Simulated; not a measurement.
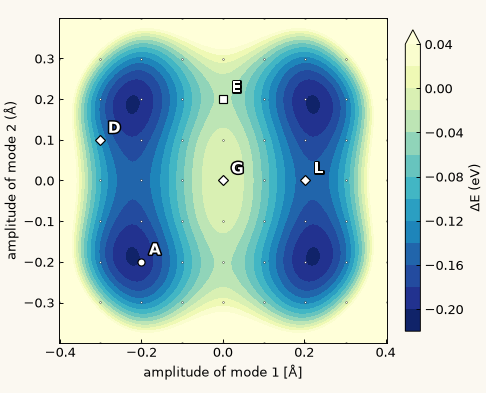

ZrS (Fm-3m, No. 225; 4 atoms in the cell). 
- The energy is mapped over two normal modes frozen in (zone-centre modes of the 4-atom cell of this scan, which folds in the wave vector (0, 1/2, 1/2) of the primitive cell).
- First axis: amplitude of mode 1 (153i cm⁻¹), largest displacement. Second axis: amplitude of mode 2 (45i cm⁻¹), largest displacement.
- Nothing is relaxed (the cell and all other modes fixed).
- The grid has 9 × 9 points; 25 points were computed and 56 follow by symmetry.
- Points are written as (first, second).
- Energies are in eV per cell, from the relaxed high-symmetry cell.
- Level of theory: DFT LDA, scalar-relativistic, plane waves, PAW. Settings: cutoff 420 eV, k-mesh 12×12×10 in the order of the run's cell vectors, gaussian smearing 0.15 eV, no spin polarisation.

Drawn: filled contours, dots at the grid points, one colour for all values above the top of the scale, lettered points. Between grid points the surface is interpolated.

### Is L the lowest point of the computed grid?

No. L lies 0.048 eV above the lowest grid point, which is at (−0.202 Å, −0.2 Å).

### What kind of point is each of A, E, G, L: minimum, saddle, maximum or slope?

A: minimum; E: saddle point; G: maximum; L: saddle point. (In these two coordinates alone; a stationary point may lie a little off the grid point.)

PAW datasets: the set soft_1.

Cost: the run behind this (4 atoms in its input) took 14 min of wall time on 2 threads of Arm Neoverse N1. The command was `dft run input.yaml --threads 2 --pin off --max-ram 4096MiB --backend cpu --events-out ev --progress --plain --runs-dir out`. The host was shared, so the time is rough. The program was a development build.
